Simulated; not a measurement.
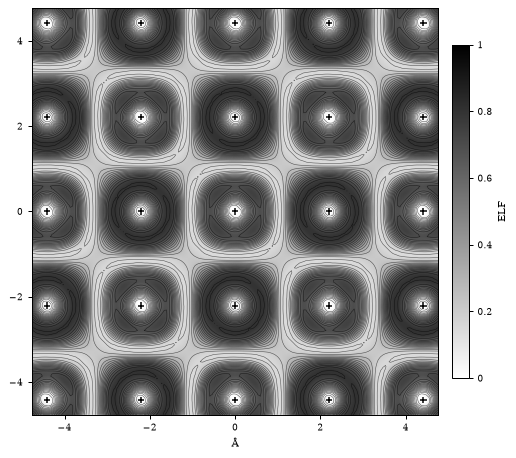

The electron localisation function on a plane through atoms (crosses mark nuclei in the plane).

Theory: DFT PBE, scalar-relativistic, plane waves, PAW.

Candidates:
A. Ta₂Si, a = 6.19 Å, b = 6.19 Å, c = 5.08 Å, α = 90.00°, β = 90.00°, γ = 90.00°. Space group I4/mcm; a cell that goes back to a database of computed crystals (as listed there, or changed since), not necessarily the ambient phase.
B. TaN, a = 4.42 Å, b = 4.42 Å, c = 4.42 Å, α = 90.00°, β = 90.00°, γ = 90.00°. Space group Fm-3m.
C. W₃N₄, a = 4.22 Å, b = 4.22 Å, c = 4.22 Å, α = 90.00°, β = 90.00°, γ = 90.00°. Space group Pm-3m.

**Which candidate gave the map?**

Candidate B: TaN on the (001) plane of the conventional cell, which holds Ta and N. Ta–N (2.21 Å): the ELF peaks at about 0.80 in the valence shell of N, 0.6 Å from its nucleus, and is about 0.15 at the midpoint: no localised pair shows between them. Ta–Ta (3.12 Å): the ELF is about 0.20 at the midpoint; no localised pair shows between them.

Timing: 3 timed runs behind this (PBE cell relaxation; inputs of 2 to 7 atoms) took 14 to 77 s of wall time each, on 1 to 2 threads of various Arm Neoverse and Intel Xeon processors. The hosts were shared, and the program was a development build.
